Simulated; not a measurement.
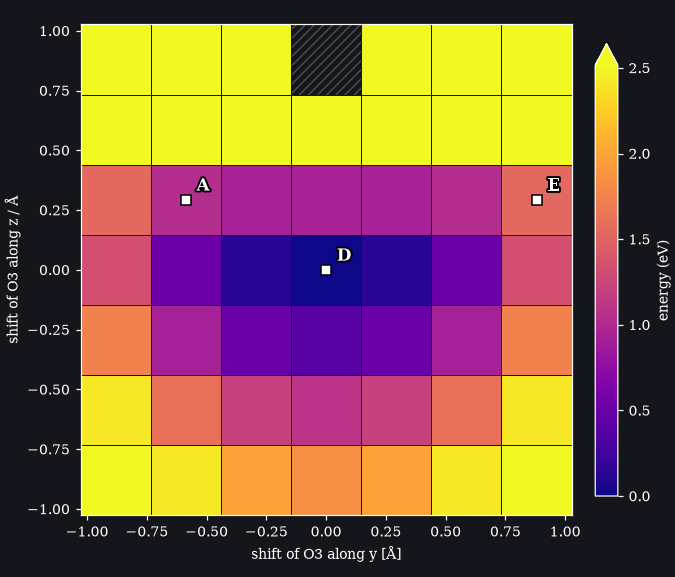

SnO2 (I4_1/amd, No. 141; 6 atoms in the cell). 
- One atom moved over a plane, all else fixed (x along [1 0 0], y along [0 1 0], z along [0 0 1] of the conventional cell).
- The first coordinate is: shift of O3 along y; the second: shift of O3 along z.
- Nothing is relaxed (all other atoms fixed).
- The grid has 7 × 7 points; 27 points were computed and 21 follow by symmetry. At 1 point there is no value (left out of the scan, as a rule where atoms come close).
- Points are written as (first, second).
- Energies: eV per cell, counted from the lowest grid point.
- The band gap closes in part of the range.
- Method: DFT PBE, scalar-relativistic, plane waves, PAW. Settings: cutoff 420 eV, k-mesh 10×10×10, gaussian smearing 0.05 eV, no spin polarisation.

The picture shows one coloured cell a grid point, one colour for all values above the top of the scale, hatched blanks where no value was computed, lettered points.

Is D the lowest point of the computed grid?

Answer. Yes. D, at (0.00 Å, 0.00 Å), has the lowest energy of the grid.

Rank the lettered points by energy, lowest first.

Answer. D (0.0 eV), A (1.0 eV), E (1.5 eV).

Which space group has the cell at each letter?

Answer. A: Cm; D: I4_1/amd; E: Cm.

PAW datasets: the set soft_1.

Time and hardware: the run behind this (6 atoms in its input) took 38 min on 2 threads of Arm Neoverse N1. The command was `dft run input.yaml --threads 2 --pin off --max-ram 4096MiB --backend cpu --events-out ev --progress --plain --runs-dir out`. The host was shared, and the program was a development build.
